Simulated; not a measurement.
A series of calculations on LiNbO₃

### Relaxation

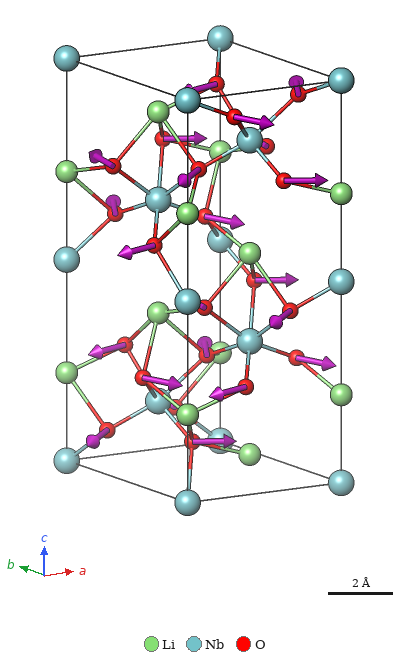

A relaxation of crystalline LiNbO₃ (set up in R3c). The starting structure is drawn; purple arrows show the displacements, 50 times their true length.

The picture is a ball-and-stick view of the conventional cell (3 times the calculation's cell), seen from a free direction. Lengths and directions refer to the drawn axes.

Case: volume × 0.97, shape and atoms relaxed.

These are results of DFT PBE, scalar-relativistic, plane waves, PAW, not measurements. (plane-wave cutoff 420 eV; k-point mesh 6 × 6 × 6; occupations gaussian; smearing width 0.02 eV; no spin polarisation; cell relaxed at fixed volume; force threshold 0.01 eV/Å; at most 30 steps)

> Which element moves most?

Oxygen: up to 0.029 Å, against 0.005 Å for niobium.

> What did the optimiser do to the structure, and how much energy did it gain?

Over 5 accepted moves (7 points after the start) the energy falls by 30.2 meV per cell of the calculation. Largest force component: 0.4 eV/Å at the start, 0.0021 eV/Å at the end. The pressure goes from 6.48 to 3.43 GPa. The line search rejected the trial step at point 5 of the run, counted from 0. At 1 point the geometry stayed and the basis and grid were re-selected for the new cell (energy shift of 0.1 meV per cell of the calculation at most each time). The largest moves relative to the cell, 0.029 Å, are those of O atoms. By element the largest moves are O 0.029 Å, Nb 0.005 Å, Li 0.004 Å. The drawn cell changes at constant volume: a = b 5.137 → 5.134 Å (−0.1 %), c 13.873 → 13.892 Å (+0.1 %). Near-neighbour distances that change, for instance: Li–O 2.061 → 2.036 Å, Nb–O 1.866 → 1.883 Å. The space group stays R3c (No. 161).

### Relaxation

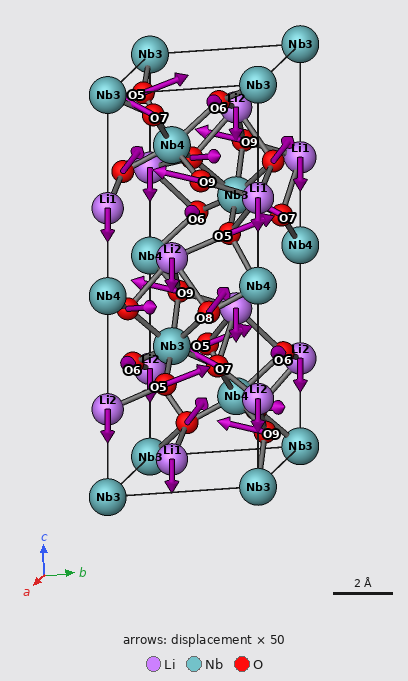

This is a relaxation of solid LiNbO3 (set up in R3c). The starting structure is drawn; purple arrows show the displacements, magnified 50 times.

The picture is a ball-and-stick view of the conventional cell (3 times the calculation's cell), seen slightly off an axis. Lengths and directions refer to the drawn axes.

Case: volume × 1.06, shape and atoms relaxed.

Computed with DFT PBE, scalar-relativistic, plane waves, PAW.

Input file:
```yaml
crystal:
  lattice:
    - [2.6475424575, 1.5285593505, 4.7562720291]
    - [-2.6475424575, 1.5285593505, 4.7562720291]
    - [0.0, -3.057118701, 4.7562720291]
  atoms:
    - { symbol: Li, position: [0.2823850632, 0.2823850632, 0.2823850632] }
    - { symbol: Li, position: [0.7823850632, 0.7823850632, 0.7823850632] }
    - { symbol: Nb, position: [0.0007325979, 0.0007325979, 0.0007325979] }
    - { symbol: Nb, position: [0.5007325979, 0.5007325979, 0.5007325979] }
    - { symbol: O, position: [0.1152696579, 0.351338683, 0.7220889979] }
    - { symbol: O, position: [0.7220889979, 0.1152696579, 0.351338683] }
    - { symbol: O, position: [0.351338683, 0.7220889979, 0.1152696579] }
    - { symbol: O, position: [0.2220889979, 0.851338683, 0.6152696579] }
    - { symbol: O, position: [0.851338683, 0.6152696579, 0.2220889979] }
    - { symbol: O, position: [0.6152696579, 0.2220889979, 0.851338683] }
basis:
  ecutwfc: 420
kpoints:
  mp_grid: { grid: [6, 6, 6] }
hamiltonian:
  xc: pbe
scf:
  occupations: { method: gaussian, width: 0.02 }
output:
  forces: true
  stress: true
  eigenvalues: true
relax:
  adjacent_minimum: "off"
  f_tol: 0.01
  max_steps: 30
  cell: { stress_tol: 0.1, fix: [volume] }
```

Command:
```bash
dft run input.yaml --threads 2 --pin off --max-ram 5120MiB --backend cpu --events-out ev --progress --plain --runs-dir out
```

**Which element moves most?**

Oxygen: up to 0.035 Å, against 0.025 Å for lithium.

**What happened in the run?**

After 5 accepted moves (6 points after the start) the energy has fallen by 29.2 meV per cell of the calculation. Largest force component: 0.35 eV/Å at the start, 0.0019 eV/Å at the end. Pressure: −7.71 GPa at the start and −4.85 GPa at the end. At 1 point the geometry stayed and the basis and grid were re-selected for the new cell (energy shift of 0.1 meV per cell of the calculation at most each time). The largest moves relative to the cell, 0.035 Å, are those of O5, O6, O7, O8, O9 and O10. O5 goes roughly along +b. By element the largest moves are O 0.035 Å, Li 0.025 Å, Nb 0.003 Å. The drawn cell changes at constant volume: a = b 5.295 → 5.300 Å (+0.1 %), c 14.269 → 14.242 Å (−0.2 %). Among the contacts that change: Li1–O10 2.159 → 2.203 Å, Li1–O5 2.294 → 2.263 Å, Nb3–O5 1.903 → 1.883 Å. The space group stays R3c (No. 161).

### A change

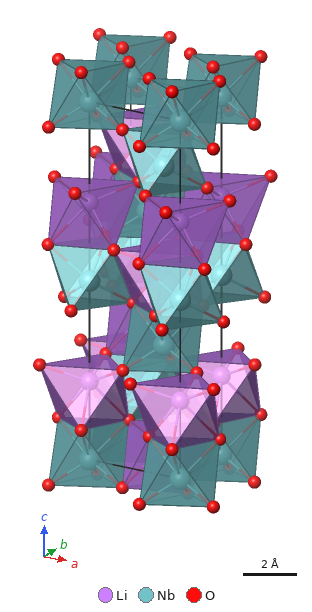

This is solid LiNbO₃ (set up in R3c). A polyhedral model of the conventional cell (3 times the calculation's cell), seen slightly off an axis. Lengths and directions refer to the drawn axes.

Level of theory: DFT PBE, scalar-relativistic, plane waves, PAW. Set-up: plane-wave cutoff 420 eV; k-point mesh 6 × 6 × 6; occupations gaussian; smearing width 0.02 eV; no spin polarisation.

The variant: The volume is changed by +3.0 %. The cell's shape and the atoms are relaxed at that volume.

### What does the calculation give for the changed structure?

It costs 2.9 meV per atom. The pressure goes from 0.0 to −2.7 GPa. The drawn cell changes as follows: a = b 5.190 → 5.245 Å (+1.1 %), c 14.014 → 14.133 Å (+0.8 %); the volume changes by +3.0 %. The largest moves relative to the cell, 0.032 Å, are those of O atoms. Largest moves by element: O 0.032 Å, Li 0.011 Å, Nb 0.004 Å. Near-neighbour distances before and after: Li–O 2.082 → 2.138 Å, Nb–O 2.159 → 2.181 Å, Li–O 2.267 → 2.272 Å. The space group stays R3c (No. 161).

Wall time of the runs with 10 atoms in the input: PBE single point, 50 s on 2 threads of Intel Xeon 6975P-C (Granite Rapids); PBE fixed-volume relaxation (3 runs), 98 s to 1.8 min each on 2 threads of Intel Xeon at 2.5 GHz (Skylake/Cascade Lake). Each time covers all that its run computed. The hosts were shared, and the program was a development build.
